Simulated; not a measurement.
Geometry relaxation of TlI

System: TlI (2 atoms in the cell).
Method: DFT PBE+D3(BJ), scalar-relativistic, plane waves, PAW, no spin polarisation.

The structure derives from an entry of the Crystallography Open Database. It belongs to a series of runs on one base structure; here: relaxed again at 11 GPa on a finer mesh. Figures and captions count atoms from 1; the log counts them from 0 in places.

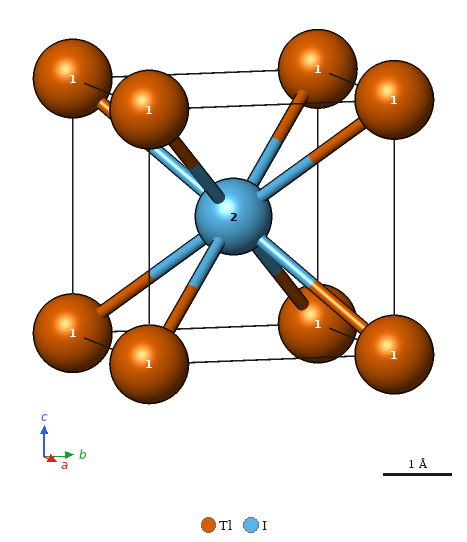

*The starting structure (ball-and-stick view of the cell of the calculation, seen slightly off an axis; atoms are numbered from 1 in the order of the input).*

Near neighbours in the crystal (not all of them lie inside the picture): Tl has 8 I at 3.32 Å; I has 8 Tl at 3.32 Å.

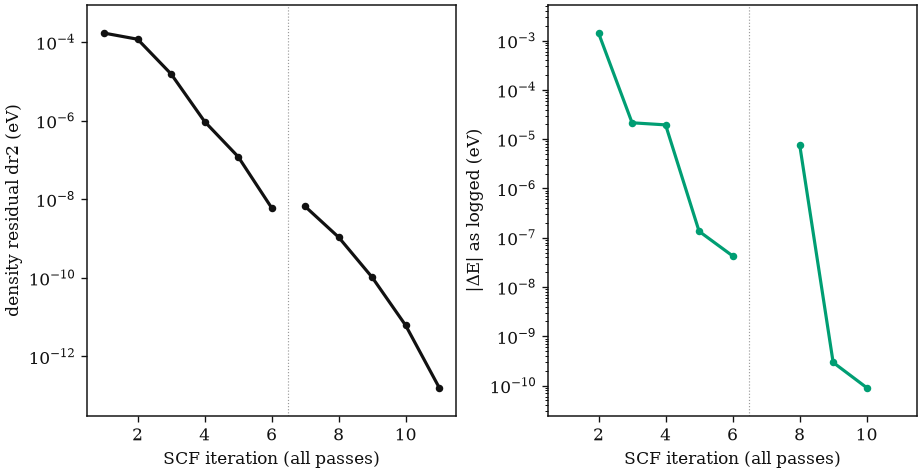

*Convergence of the self-consistent field: density residual dr2 and size of the energy change against the SCF iteration. The dotted lines part the SCF passes of the relaxation: geometry steps, rejected trials and re-solves on a re-selected basis.*

The passes take 6 and 5 iterations.

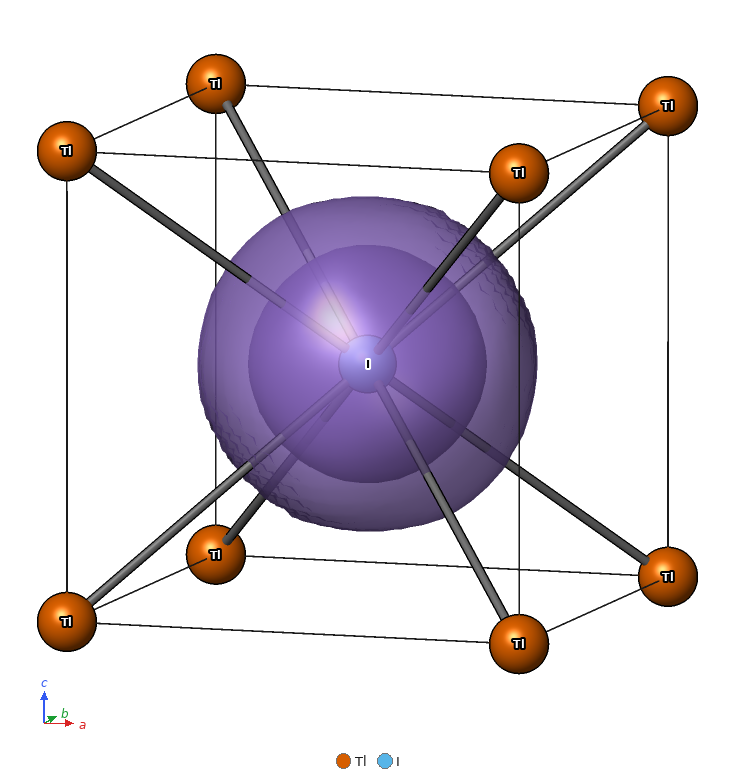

*Isosurface of the ELF at 0.65 (purple), seen slightly off an axis. Only the valence region is drawn (cores and ρ < 0.01 e/Å³ removed). Sticks mark near contacts. The outline is the cell set on symmetry axes.*

Along the contacts the grid gives the following. Tl–I (3.32 Å): the ELF peaks at about 0.70 in the valence shell of I, 1.2 Å from its nucleus, and drops to about 0.15 between the two atoms. In a PAW calculation such maps are meaningful between the atoms, not at the nuclei.

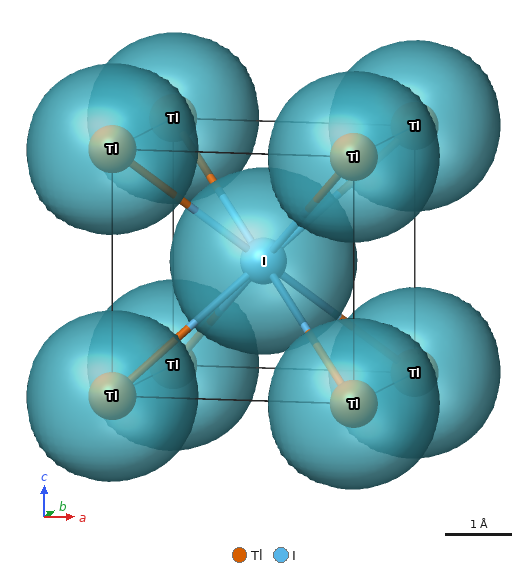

*Isosurface of the valence pseudo-density at 0.2 e/Å³ (cyan), seen slightly off an axis. Sticks mark near contacts. The outline is the cell set on symmetry axes.*

At this value the density breaks into separate islands; it holds about 90 % of the electrons treated as valence (semicore included). It is pinched off along the Tl–I (3.32 Å) contacts. On the grid the lowest density along these lines, outside the cores, is 0.15 e/Å³ (Tl–I, 3.32 Å).

These pictures come from the run below.

### Input
```yaml
crystal:
  lattice:
    - [3.8301357367, 0.0, 0.0]
    - [0.0, 3.8301357367, 0.0]
    - [0.0, 0.0, 3.8301357367]
  atoms:
    - { symbol: Tl, position: [0.0, 0.0, 0.0] }
    - { symbol: I, position: [0.5, 0.5, 0.5] }
basis:
  ecutwfc: 420
kpoints:
  mp_grid: { grid: [10, 10, 10] }
hamiltonian:
  xc: pbe
  dispersion: d3bj
scf:
  occupations: { method: gaussian, width: 0.01 }
output:
  forces: true
  stress: true
  eigenvalues: true
  write_density: true
  write_potential: true
  elf: true
  volumetric_format: npy
relax:
  adjacent_minimum: "off"
  f_tol: 0.001
  max_steps: 60
  cell: { stress_tol: 0.02, p_target: 11.0 }
```

Launch command:
```bash
dft run input.yaml --threads 1 --pin off --max-ram 1228MiB --backend cpu --events-out ev --progress --plain --runs-dir out
```

### Output
```
Engine: dft, aarch64-unknown-linux-gnu
Pseudopotentials: kind: paw
Pseudopotential: Tl, paw, valence charge 13, recommended cutoff 420 eV (normal), Tl.paw
Pseudopotential: I, paw, valence charge 17, recommended cutoff 420 eV (normal), I.paw
Functional definition: PBE
  parameter kappa = 0.804
  parameter beta = 0.06672455060314922
  exchange = pbe_x(kappa = kappa, mu = beta*pi^2/3)
  correlation = pbe_c(beta = beta)
Crystal: 2 atoms, lattice volume = 56.188 Å³
Basis set: ecut = 420 eV, 1045 PW (Γ), exchange–correlation on 54×54×54 points (8 copies of the dense FFT grid, shifted against one another)
Bands: 19, of which v1, the nominal top of the filled ones, is band 15 counted from 1 (14 counted from 0)
Symmetry: 48 space group operations
Space group: Pm-3m (ITA 221), of the structure as read, at distance tolerance 3.8e-5 Å
k-points: 56 of 1000
Non-local potential: Tl, projectors of the file, l = 0: 2, l = 1: 2, l = 2: 2, l = 3: 1
Non-local potential: I, projectors of the file, l = 0: 2, l = 1: 2, l = 2: 2, l = 3: 2
PAW form: soft (Blöchl's): semilocal exchange-correlation on the pseudo side does not see the compensation charge
PAW one-centre angular grid: Tl, 590 points (default); XC on 64 Gauss nodes
PAW one-centre angular grid: I, 590 points (default); XC on 64 Gauss nodes
Initial density: superposition of atomic densities (neutral atoms: chi_scale 0, normalization atom), corrected by the library's trained network
Initial wavefunctions: pseudopotential atomic-orbital guess
Functional: x = pbe(κ = 0.804, μ = 0.2195149727645171), c = pbe(β = 0.06672455060314922)
SCF iter   1: F=—  HF=-18958.470425 eV  |F-HF|=—  |Δ(HF+E_count)|=         —  Δρ=7.35e-4  dr2=1.69e-4  ethr=1.77e-3  ⟨swp⟩=7.3  Hψ=5915  notcnv=0
preconditioner: auto → Resta (q_TF=auto, 2.457 Å⁻¹)  ε∞=3.9  [insulator: Δε(μ)=0.068 eV  Ē_g=12.985 eV  σ=0.010 eV  W_gap=1.00  n_scr=18 (ndim 8)  ℏωp=22.2 eV  f_vac=0.000  D(μ)=0.00/eV (n_scr^D=0)  ε∞_Penn≈3.9]
SCF iter   2: F=—  HF=-18958.469005 eV  |F-HF|=—  |Δ(HF+E_count)|=   1.42e-3  Δρ=5.04e-4  dr2=1.18e-4  ethr=5.62e-7  ⟨swp⟩=3.1  Hψ=3062  notcnv=0
SCF iter   3: F=—  HF=-18958.469026 eV  |F-HF|=—  |Δ(HF+E_count)|=   2.15e-5  Δρ=2.11e-4  dr2=1.54e-5  ethr=3.94e-7  ⟨swp⟩=2.0  Hψ=1628  notcnv=0
SCF iter   4: F=—  HF=-18958.469046 eV  |F-HF|=—  |Δ(HF+E_count)|=   1.95e-5  Δρ=3.92e-5  dr2=9.47e-7  ethr=5.12e-8  ⟨swp⟩=2.0  Hψ=1624  notcnv=0
SCF iter   5: F=—  HF=-18958.469046 eV  |F-HF|=—  |Δ(HF+E_count)|=   1.35e-7  Δρ=1.29e-5  dr2=1.21e-7  ethr=3.16e-9  ⟨swp⟩=2.0  Hψ=1904  notcnv=0
SCF iter   6: F=-18958.469045 eV  HF=-18958.469045 eV  |F-HF|=5.08e-9  |Δ(HF+E_count)|=   4.28e-8  Δρ=2.77e-6  dr2=6.04e-9  ethr=3.33e-10  ⟨swp⟩=9.0  Hψ=7069  notcnv=0
SCF 1 converged in 6 iterations: F = -18958.469045 eV  dr2 = 6.04e-9
  greatest PAW one-centre occupation: 0.999 electrons in one spin orbital (limit 2), on the I atom at site 1 (counted from 0), in its partial waves of l = 2
relax step   1: F+E_penalty+E_count = -18958.46904548 eV  Δ(F+E_penalty+E_count) = +0.000e0 eV  max|allowed force component| = 1.551e-29 eV/Å  Δτ_max = 0.0000 Å  P = +10.982 GPa  Ω = 56.188 Å³  (6 SCF iters, dr2 threshold 1.00e-7 eV, accepted)
Initial density: handed on by an earlier stage of this run
Initial wavefunctions: pseudopotential atomic-orbital guess (no wavefunctions were taken with the density)
iter 1 solved again at ethr=1.20e-7 eV; its pass at ethr=3.10e-3 eV (dr2=3.60e-5 eV) is discarded
SCF iter   1: F=—  HF=-18958.469038 eV  |F-HF|=—  |Δ(HF+E_count)|=         —  Δρ=3.07e-6  dr2=6.55e-9  ethr=1.20e-7  ⟨swp⟩=3.0  Hψ=8835  notcnv=0
eigensolver tolerance schedule: the retry pair's looser diagonalisation over-reported the residual by 5488.66 of it (diagonalisation noise at 0.27 of the residual, at the tolerance the schedule requests for it); recorded, not acted on — ethr = c·dr2/N_el stays at c = 1.0e-1
preconditioner: auto → Resta (q_TF=auto, 2.457 Å⁻¹)  ε∞=3.9  [insulator: Δε(μ)=0.071 eV  Ē_g=12.979 eV  σ=0.010 eV  W_gap=1.00  n_scr=18 (ndim 8)  ℏωp=22.2 eV  f_vac=0.000  D(μ)=0.00/eV (n_scr^D=0)  ε∞_Penn≈3.9]
SCF iter   2: F=—  HF=-18958.469045 eV  |F-HF|=—  |Δ(HF+E_count)|=   7.78e-6  Δρ=1.36e-6  dr2=1.08e-9  ethr=2.18e-11  ⟨swp⟩=3.0  Hψ=2137  notcnv=0
SCF iter   3: F=—  HF=-18958.469045 eV  |F-HF|=—  |Δ(HF+E_count)|=  2.95e-10  Δρ=4.68e-7  dr2=1.03e-10  ethr=3.61e-12  ⟨swp⟩=2.0  Hψ=1624  notcnv=0
SCF iter   4: F=—  HF=-18958.469045 eV  |F-HF|=—  |Δ(HF+E_count)|=  9.09e-11  Δρ=1.22e-7  dr2=6.16e-12  ethr=1.00e-12  ⟨swp⟩=1.0  Hψ=1064  notcnv=0
SCF iter   5: F=-18958.469045 eV  HF=-18958.469045 eV  |F-HF|=3.64e-12  |Δ(HF+E_count)|=    0.00e0  Δρ=2.08e-8  dr2=1.61e-13  ethr=1.00e-12  ⟨swp⟩=5.8  Hψ=4715  notcnv=0
SCF 2 converged in 5 iterations: F = -18958.469045 eV  dr2 = 1.61e-13
relax step   2: F+E_penalty+E_count = -18958.46904549 eV  Δ(F+E_penalty+E_count) = -3.118e-9 eV  max|allowed force component| = 3.172e-30 eV/Å  Δτ_max = 0.0000 Å  P = +10.982 GPa  Ω = 56.188 Å³  stress off target by 1.84e-2 GPa  SCF on the basis re-selected at this cell (its energy is not comparable with the rows above)  (5 SCF iters)
basis re-selected at this cell: Δ(F+E_penalty+E_count) = -3.118e-9 eV, ΔP = +0.000 GPa vs the last step (what re-selecting the basis moved, of the pressure what is left beyond the Pulay correction that the steps carried, after the strain that the cell walked since its last selection, with what the two solves' SCF thresholds leave and, on support functions, any second-order correction that the steps lacked; it is no measure of the basis error at this ecutwfc). This SCF's stress stands 1.84e-2 GPa from its target on what of the cell is left free (relax.cell.stress_tol is 2.00e-2 GPa) and its largest allowed force component is 3.17e-30 eV/Å (relax.f_tol is 1.00e-3 eV/Å): within both
SCF converged after 5 iterations
Free energy (F): -18958.469045 eV
Harris-Foulkes:  -18958.469045 eV  (|F-HF|=3.64e-12)
Internal energy: -18958.469045 eV  (E = F + TS)
E sigma→0 (E₀):  -18958.469045 eV
Fermi energy:    10.909680 eV
--- Per-component energies (eV) ---
  E_band       = -286.930830
  E_kinetic    = 525.979308
  E_local      = -2443.268917  (includes V_loc(G=0)·N_el)
  E_nonlocal   = 226.970240
  E_hartree    = 1181.677992
  E_xc         = -362.129541
  E_vxc        = -274.893875  (∫ρ·V_xc dr)
  E_paw        = -14977.844726  (= ΣΔE_a)
  E_vpaw       = -685.073563  (= ΣTr[D̂ρ^β])
  E_aug_tail   = 0.000001  (compensation charges beyond the density's cutoff)
  E_ewald      = -3109.043867
  E_disp       = -0.809536  (pairwise vdW)
  E_smearing   = -0.000000  (= −TS)
  E_closure    = 0.000000  (closes the sum)
  Σ components = -18958.469045   (vs F -18958.469045, Δ=0.00e0)
--- Forces (eV/Å), atoms counted from 1 ---
  atom   1  Tl     0.00000000    -0.00000000    -0.00000000
  atom   2  I      0.00000000     0.00000000     0.00000000
  max |Σ_I F_I| component: 6.28e-30 eV/Å
--- Stress (GPa, compression-positive) ---
       10.981627      -0.000000       0.000000
       -0.000000      10.981627      -0.000000
        0.000000      -0.000000      10.981627
  P = ⅓ Tr σ = 10.9816 GPa (109.816 kbar)
--- Band table (eV; the first three rows and the last of 56) ---
  k-point 0: bands = ["-34.1018", "-34.1018", "-34.1009", "-34.1009", "-34.1009", "-3.0358", "-0.3131", "-0.3131", "-0.0668", "-0.0668", "-0.0668", "5.9325", "8.5708", "8.5708", "8.5708", "15.5387", "15.5387", "18.2048", "18.2048"]
  k-point 1: bands = ["-34.1018", "-34.1016", "-34.1010", "-34.1010", "-34.1009", "-2.9744", "-0.3113", "-0.2954", "-0.0780", "-0.0780", "-0.0661", "5.5921", "8.6563", "8.6563", "8.7439", "15.5894", "15.7996", "17.7336", "17.8498"]
  k-point 2: bands = ["-34.1018", "-34.1011", "-34.1011", "-34.1009", "-34.1009", "-2.8028", "-0.3063", "-0.2503", "-0.1069", "-0.1069", "-0.0641", "4.8331", "8.8950", "8.8950", "9.1460", "15.4103", "15.7359", "16.9996", "16.9996"]
  k-point 55: bands = ["-34.1021", "-34.1021", "-34.1021", "-34.0975", "-34.0975", "-1.2771", "-0.3345", "-0.3345", "-0.3345", "0.0435", "0.0435", "7.0974", "7.5895", "7.5895", "7.5895", "10.9451", "10.9451", "10.9451", "25.3305"]
--- Relaxed structure (1 steps of the walk, 1 accepted, 1 SCFs on fresh bases) ---
  F+E_penalty+E_count = -18958.46904549 eV   max|allowed force component| = 3.172e-30 eV/Å   (the final SCF, on the basis selected at the relaxed cell)
  cell:  # Å, volume = 56.1879 Å³
    - [3.8301357367, 0.0, 0.0]
    - [0.0, 3.8301357367, 0.0]
    - [0.0, 0.0, 3.8301357367]
  atoms:
    - { symbol: Tl, position: [0.0, 0.0, 0.0] }
    - { symbol: I, position: [0.5, 0.5, 0.5] }
```

### Trajectory as extended XYZ (Å, eV, eV/Å), 2 frames, from step=1 to step=2
```
2
Lattice="3.8301 0.0000 0.0000 0.0000 3.8301 0.0000 0.0000 0.0000 3.8301" Properties=species:S:1:pos:R:3:forces:R:3 step=1 energy=-18958.46905 pressure_GPa=10.98
Tl    0.0000    0.0000    0.0000    0.0000   0.0000   0.0000
I     1.9151    1.9151    1.9151    0.0000   0.0000   0.0000
2
Lattice="3.8301 0.0000 0.0000 0.0000 3.8301 0.0000 0.0000 0.0000 3.8301" Properties=species:S:1:pos:R:3:forces:R:3 step=2 energy=-18958.46905 pressure_GPa=10.98
Tl    0.0000    0.0000    0.0000    0.0000   0.0000   0.0000
I     1.9151    1.9151    1.9151    0.0000   0.0000   0.0000
```

### Results in brief

- outcome: converged
- space group (tolerance 0.01 Å): Pm-3m (221)
- electrons treated: 30
- free energy: −18958.4690 eV
- Fermi energy: 10.910 eV
- gap on the k-point mesh: 0.07 eV
- pressure: 10.98 GPa
- final volume: 56.19 Å³
- largest force (length of the vector) at the end: under 0.001 eV/Å
- final cell: a = 3.830 Å, b = 3.830 Å, c = 3.830 Å, α = 90.00°, β = 90.00°, γ = 90.00°
- hardware: 1 thread of an Arm (aarch64) CPU, shared host
- wall time: 15 s
- peak memory: 0.36 GiB

Spin–orbit coupling is left out, which matters for Tl. The cell was relaxed to the target pressure of the input; what is minimised is then the enthalpy E + pV.
